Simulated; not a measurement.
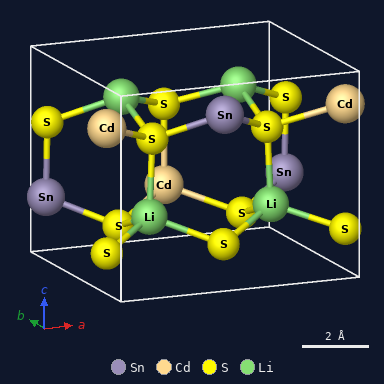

We look at a ball-and-stick model of the crystal slightly off an axis. The wireframe shows the conventional unit cell. Cell: a = 7.88 Å, b = 6.91 Å, c = 6.43 Å, α = 90.00°, β = 90.00°, γ = 90.00°.

The geometry is that of a measured structure from the Crystallography Open Database, scaled to 97.3 % of the listed volume, without relaxation. The program was used for an electronic-structure calculation on it.

> What is this?

The structure is one of Li2CdSnS4. It belongs to space group Pmn2_1 (No. 31) and has a primitive orthorhombic lattice. The cell comprises 2 formula units: 4 Li, 2 Cd, 2 Sn, 8 S. About every Sn there are four S in a tetrahedral arrangement at about 2.4 Å. The Cd atoms are each bonded to four S in a tetrahedral arrangement at about 2.5 Å. Each S has two Li, one Sn and one Cd in a distorted tetrahedral arrangement (about 2.4 Å to Li, 2.4 Å to Sn, 2.5 Å to Cd). Li is linked to four S in a tetrahedral arrangement at about 2.4 Å. With all bonds counted the structure is a three-dimensional framework. Leaving out the bonds to Li, what remains is CdSnS4 layers parallel to (010).

The calculation used DFT, PAW plane waves, PBE, with 420 eV cutoff, a 4×4×4 mesh of k-points, Fermi-Dirac smearing of 0.025 eV, no spin polarisation.

> Predict the gap.

A semiconductor at this level, with a gap of 2.21 eV on the k-mesh.

> How are the electrons shared out in a Bader analysis?

Li +0.87 e; Cd +0.86 e; Sn +1.55 e; S -1.04 e.

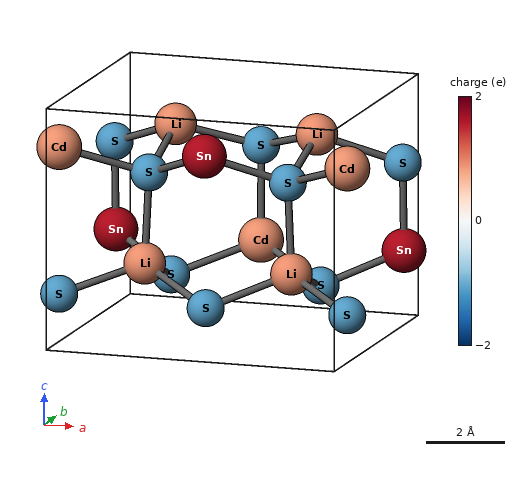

The atoms coloured by those charges. The run's cell of 16 atoms is drawn.

> Is this an equilibrium geometry for the method given?

No. The largest force is 0.64 eV/Å, on S. The pressure is 4.1 GPa, so the cell would expand.

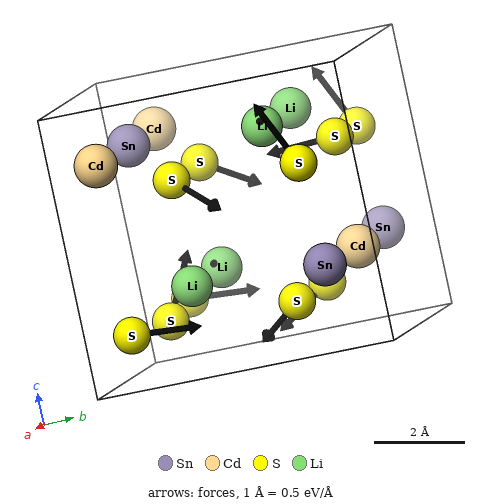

The forces as arrows. The run's cell of 16 atoms is drawn.

The run behind this (16 atoms in its input) took 3.1 min of wall time on one thread (processor not recorded). The program was a development build.
